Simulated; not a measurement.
**Single-point calculation, with input and output: Al₁₅SiO₂₄ (part 2 of 2)**

Continued. System: Al₁₅SiO₂₄ (defect cell, 40 atoms in the cell). Method: DFT PBE, scalar-relativistic, plane waves, PAW, spin-polarised; cutoff 420 eV, 2×2×2 k-mesh, Gaussian smearing of 0.05 eV, collinear spins. The structure derives from a Materials Project entry.

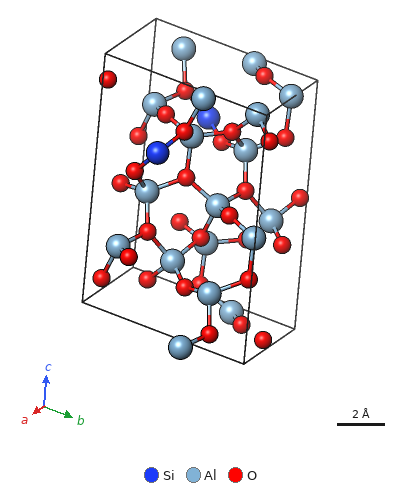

**Figure 1.** The structure (ball-and-stick view of the cell of the calculation, seen slightly off an axis).

### The program's output, continued
```
--- Forces (eV/Å), atoms counted from 1 ---
  atom   1  Si    -0.00088116     0.01825144     0.00675262
  atom   2  Al     0.00612228    -0.01079272     0.00385213
  atom   3  Al    -0.00326946     0.01659702     0.01128830
  atom   4  Al    -0.00511185    -0.00833643    -0.00505759
  atom   5  Al     0.01290384     0.02376378    -0.00403288
  atom   6  Al    -0.01397300    -0.01552282     0.00455475
  atom   7  Al     0.00619754    -0.00161742    -0.00740584
  atom   8  Al    -0.00645662     0.01328225     0.00983755
  atom   9  Al     0.00156857     0.00296177    -0.00674529
  atom  10  Al     0.00765639     0.00561789     0.00898272
  atom  11  Al     0.01183965     0.03234915     0.00801229
  atom  12  Al    -0.00690201    -0.02206872     0.00883395
  atom  13  Al     0.00623256     0.00842445    -0.00260728
  atom  14  Al    -0.00387784    -0.00894080     0.00321728
  atom  15  Al    -0.00184905     0.00638107    -0.01234220
  atom  16  Al    -0.00259101    -0.00191087     0.00959581
  atom  17  O      0.00081268    -0.00520637     0.00325730
  atom  18  O      0.00572570     0.00053524    -0.00339989
  atom  19  O      0.00383452    -0.00047518     0.00718323
  atom  20  O     -0.00913557    -0.00192130     0.00074504
  atom  21  O     -0.00019800     0.00097666    -0.00230698
  atom  22  O      0.00151344    -0.00066999    -0.00059537
  atom  23  O     -0.00710837    -0.01517590     0.00454579
  atom  24  O      0.00612724     0.01007011    -0.00118514
  atom  25  O     -0.00294174    -0.01286080     0.00376303
  atom  26  O      0.00084326     0.01135355    -0.00770872
  atom  27  O     -0.00130552    -0.00099916     0.00836360
  atom  28  O      0.00177566    -0.00570488    -0.00642833
  atom  29  O      0.00698301     0.00133802     0.00756773
  atom  30  O      0.00247982    -0.01835009    -0.01784942
  atom  31  O      0.00522521    -0.02020543    -0.00937536
  atom  32  O     -0.00523933     0.00985921    -0.00415269
  atom  33  O     -0.00904465    -0.00782150    -0.00563449
  atom  34  O      0.00154540     0.00136367    -0.00518128
  atom  35  O     -0.00727503    -0.00438961     0.00251082
  atom  36  O      0.00027746     0.00112369    -0.00613699
  atom  37  O      0.00273115    -0.00053662     0.00031901
  atom  38  O      0.00024863    -0.00539604    -0.00246743
  atom  39  O     -0.00830168    -0.00152493    -0.00107775
  atom  40  O      0.00281022     0.00623981    -0.00148335
  max |Σ_I F_I| component: 6.12e-5 eV/Å
--- Band table (eV; the first three rows and the last of 16) ---
  k-point 0 ↑: bands = ["-16.7084", "-15.7515", "-15.7254", "-15.5169", "-15.1925", "-15.0930", "-15.0682", "-14.9534", "-14.9187", "-14.7743", "-14.6018", "-14.5732", "-14.5334", "-14.5234", "-14.5025", "-14.4487", "-14.4368", "-13.1053", "-13.0319", "-13.0127", "-12.9881", "-12.9439", "-12.8754", "-12.8170", "-4.9688", "-3.6062", "-3.5259", "-3.3073", "-3.0431", "-3.0083", "-2.9436", "-2.8493", "-2.6694", "-2.4839", "-2.3995", "-2.2395", "-2.0295", "-1.9460", "-1.9171", "-1.8342", "-1.8031", "-1.6499", "-1.5675", "-1.4850", "-1.3829", "-1.2928", "-1.1979", "-1.0414", "-0.8591", "-0.6807", "-0.5811", "-0.4710", "-0.4338", "-0.3943", "-0.3644", "-0.3398", "-0.2730", "-0.1825", "-0.1551", "0.0218", "0.0384", "0.0953", "0.1289", "0.1566", "0.2090", "0.2760", "0.3028", "0.4924", "0.7413", "0.8013", "0.8872", "0.9698", "1.0406", "1.0732", "1.2165", "1.2355", "1.2665", "1.2737", "1.3465", "1.4055", "1.4894", "1.5244", "1.9947", "2.0842", "2.1126", "2.2220", "2.2556", "2.3126", "2.3432", "2.3943", "2.5622", "2.5787", "2.6205", "2.6743", "2.7359", "2.7938", "6.8887", "9.2428", "9.3093", "9.9256", "10.1243", "10.2981", "10.3800", "10.6580", "10.6886", "10.7236", "10.7707", "11.0093", "11.0208", "11.1635", "11.3142", "11.5230"]
  k-point 1 ↑: bands = ["-16.7055", "-15.7812", "-15.7347", "-15.4147", "-15.3579", "-15.0859", "-14.9789", "-14.8467", "-14.8375", "-14.7817", "-14.7451", "-14.6839", "-14.5754", "-14.5145", "-14.4593", "-14.4187", "-14.4027", "-13.1053", "-13.0243", "-13.0132", "-12.9938", "-12.9419", "-12.8765", "-12.8178", "-4.9562", "-3.5849", "-3.4518", "-3.1912", "-2.9822", "-2.9506", "-2.8953", "-2.8005", "-2.7773", "-2.7339", "-2.5806", "-2.5592", "-2.2016", "-2.0665", "-1.9491", "-1.7869", "-1.7100", "-1.6681", "-1.4439", "-1.2696", "-1.1794", "-1.0517", "-0.9926", "-0.9505", "-0.9140", "-0.7928", "-0.6729", "-0.5998", "-0.5416", "-0.3736", "-0.2941", "-0.2378", "-0.1554", "-0.1305", "-0.0864", "-0.0189", "0.0452", "0.0793", "0.0909", "0.1370", "0.1443", "0.1916", "0.2901", "0.5500", "0.6870", "0.8315", "0.8976", "0.9490", "1.0670", "1.1551", "1.1686", "1.1978", "1.2466", "1.2879", "1.3434", "1.3618", "1.4041", "1.4327", "2.0185", "2.0865", "2.1450", "2.1721", "2.2281", "2.3100", "2.3290", "2.4369", "2.5425", "2.6003", "2.6253", "2.6599", "2.7128", "2.7944", "7.6145", "7.7936", "9.8608", "9.9451", "10.3683", "10.4184", "10.5714", "10.7433", "10.7994", "10.9150", "10.9742", "10.9861", "11.1210", "11.1680", "11.2396", "11.2930"]
  k-point 2 ↑: bands = ["-16.6990", "-15.7863", "-15.7326", "-15.4068", "-15.3283", "-15.1198", "-15.0441", "-14.8908", "-14.7869", "-14.7605", "-14.6972", "-14.6796", "-14.6050", "-14.5260", "-14.4760", "-14.4063", "-14.3915", "-13.0988", "-13.0293", "-13.0056", "-12.9901", "-12.9319", "-12.8828", "-12.8175", "-4.9829", "-3.5148", "-3.4895", "-3.2659", "-3.1157", "-2.9686", "-2.8377", "-2.7964", "-2.7599", "-2.6631", "-2.5727", "-2.4017", "-2.3030", "-2.1835", "-2.1138", "-1.7340", "-1.5837", "-1.4404", "-1.3629", "-1.2378", "-1.0627", "-1.0314", "-0.9689", "-0.9316", "-0.8301", "-0.7065", "-0.6598", "-0.5816", "-0.4828", "-0.4617", "-0.3698", "-0.3303", "-0.2772", "-0.2382", "-0.1736", "-0.1226", "-0.0112", "0.0462", "0.0833", "0.2197", "0.2394", "0.3296", "0.3817", "0.6450", "0.7079", "0.7225", "0.7405", "0.7878", "0.8364", "0.9384", "1.0221", "1.1375", "1.1435", "1.2681", "1.3215", "1.3352", "1.5070", "1.5619", "2.1224", "2.2304", "2.2572", "2.2663", "2.3245", "2.3739", "2.3918", "2.4724", "2.5085", "2.5725", "2.6133", "2.6354", "2.6739", "2.7299", "8.2208", "8.3470", "9.0735", "9.5989", "10.1598", "10.2681", "10.6004", "10.6480", "10.7676", "10.8523", "10.9649", "11.0459", "11.0742", "11.1295", "11.3206", "11.3879"]
  k-point 7 ↓: bands = ["-16.6920", "-15.7610", "-15.7315", "-15.5127", "-15.1495", "-15.1306", "-15.0945", "-14.9801", "-14.9181", "-14.7227", "-14.6434", "-14.5846", "-14.5476", "-14.5202", "-14.4910", "-14.4373", "-14.4305", "-13.1087", "-13.0389", "-13.0193", "-12.9709", "-12.9201", "-12.8763", "-12.8043", "-5.0552", "-3.7043", "-3.6312", "-3.1151", "-3.0739", "-2.9485", "-2.9038", "-2.7981", "-2.6951", "-2.5939", "-2.3557", "-2.1232", "-2.0120", "-1.8601", "-1.7470", "-1.7409", "-1.6295", "-1.5444", "-1.5161", "-1.4591", "-1.4179", "-1.3279", "-1.0924", "-1.0564", "-0.9187", "-0.8151", "-0.7549", "-0.6313", "-0.5833", "-0.4989", "-0.4704", "-0.4300", "-0.3541", "-0.1780", "-0.1271", "-0.0388", "0.0603", "0.0892", "0.1119", "0.1903", "0.2349", "0.3237", "0.3594", "0.4414", "0.6149", "0.7922", "0.8602", "0.9235", "0.9807", "1.0575", "1.0633", "1.2242", "1.2776", "1.2839", "1.3492", "1.4002", "1.6081", "1.6949", "1.9773", "2.1089", "2.1324", "2.2438", "2.2712", "2.3483", "2.4236", "2.4822", "2.5425", "2.6011", "2.6063", "2.6452", "2.6739", "2.7609", "8.6797", "9.1766", "9.2675", "9.3452", "9.3948", "9.8261", "10.0204", "10.2056", "10.5753", "10.7374", "10.7665", "10.8276", "11.1153", "11.4087", "11.4490", "11.5005"]
--- Löwdin populations: 40 sites ---
  site symbol       q [e]    m [muB]
     0     Si      2.2809    -0.0000
     1     Al      1.6370    -0.0000
     2     Al      1.6398    -0.0000
     3     Al      1.6406    -0.0000
     4     Al      1.6230    -0.0000
     5     Al      1.6386    -0.0000
     6     Al      1.6419    -0.0000
     7     Al      1.6444    -0.0000
     8     Al      1.6434    -0.0000
     9     Al      1.6366    -0.0000
    10     Al      1.6462    -0.0000
    11     Al      1.6410    -0.0000
    12     Al      1.6373    -0.0000
    13     Al      1.6463    -0.0000
    14     Al      1.6457    -0.0000
    15     Al      1.6396    -0.0000
    16      O      6.8755     0.0000
    17      O      6.8775     0.0000
    18      O      6.8765    -0.0000
    19      O      6.8782     0.0000
    20      O      6.7858    -0.0000
    21      O      6.8553    -0.0000
    22      O      6.8592    -0.0000
    23      O      6.8547    -0.0000
    24      O      6.8554    -0.0000
    25      O      6.8539     0.0000
    26      O      6.8594    -0.0000
    27      O      6.8572    -0.0000
    28      O      6.8556     0.0000
    29      O      6.8565    -0.0000
    30      O      6.7911    -0.0000
    31      O      6.8559    -0.0000
    32      O      6.8559    -0.0000
    33      O      6.7887    -0.0000
    34      O      6.8549    -0.0000
    35      O      6.8568    -0.0000
    36      O      6.8748    -0.0000
    37      O      6.8748     0.0000
    38      O      6.7994    -0.0000
    39      O      6.8771    -0.0000
  spilling = 0.008744 (of n_electrons = 193.000000)
--- Band densities, each state counted as filled ---
  window                                       electrons  max residual (eV)  cut levels
  e_range: [-0.25, 0.25]             1.000000 + 1.000000             7.4e-5           0
  e_range: [-1.2, 0]                 0.375000 + 0.375000             3.9e-6           0
  e_range: [0, 1.2]                  2.875000 + 2.875000             1.8e-4           0
```

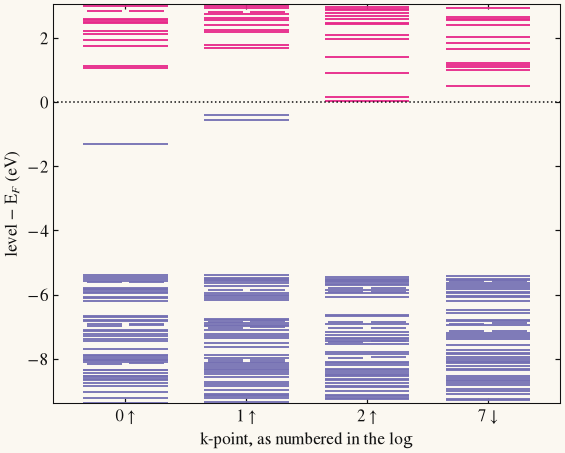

**Figure 2.** Kohn–Sham levels near the Fermi level (dotted) at the few k-points that the log prints; levels within 0.02 eV of each other stand side by side. The system is metallic on the full mesh.

### Summary

```json
{"quantity": "outcome", "value": "converged"}
{"quantity": "electrons treated", "value": "193"}
{"quantity": "free energy", "value": "−22371.3940 eV"}
{"quantity": "Fermi energy", "value": "8.180 eV"}
{"quantity": "gap on the k-point mesh", "value": "none (metallic)"}
{"quantity": "net moment of the cell", "value": "0.00 μB"}
{"quantity": "integrated absolute moment", "value": "0.00 μB"}
{"quantity": "largest force (length of the vector)", "value": "0.035 eV/Å"}
{"quantity": "wall time", "value": "21 s (CPU time 82 s)"}
{"quantity": "peak memory", "value": "1.9 GiB"}
```

### Remarks

The program warns: no lower state was ruled out.

Hardware: 4 threads of Arm Neoverse V1. The host was shared with other jobs. The program was a development build.
